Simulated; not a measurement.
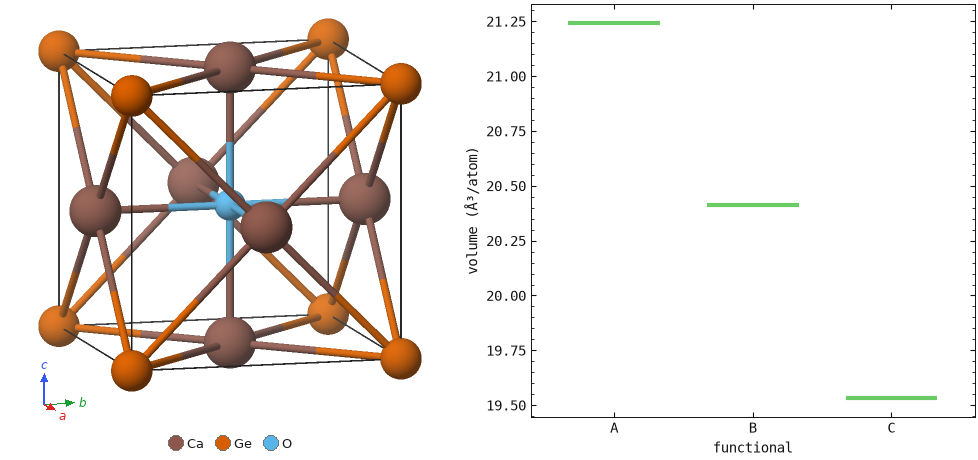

The plot gives the computed volume by functional for Ca₃GeO, space group Pm-3m (No. 221). The labels are replaced by letters. In alphabetical order the cases are: LDA; PBE; PBE+D3(BJ). The conventional cell is drawn beside the plot.

Cell as given: a = 4.728 Å, b = 4.728 Å, c = 4.728 Å, α = 90.00°, β = 90.00°, γ = 90.00°; 5 atoms.

Calculation: volume and cell lengths of one structure relaxed by several density functionals; plane waves with PAW datasets, Γ-centred k mesh. All runs: no spin polarisation.

```
       setting     value
   occupations  Gaussian
smearing width    0.1 eV
```

The space group named is that of the starting cell.

> Which letter stands for which functional?

A: PBE (21.2 Å³/atom); B: PBE+D3(BJ) (20.4 Å³/atom); C: LDA (19.5 Å³/atom).

Limits of the calculation: bands touch, and spin-orbit coupling could open a gap.

Time and hardware: 3 of the runs behind this (inputs of 5 atoms) took 61 s to 1.7 min of wall time each, on one thread of Intel Xeon at 2.5 GHz (Skylake/Cascade Lake). The hosts were shared with other jobs. The program was a development build.
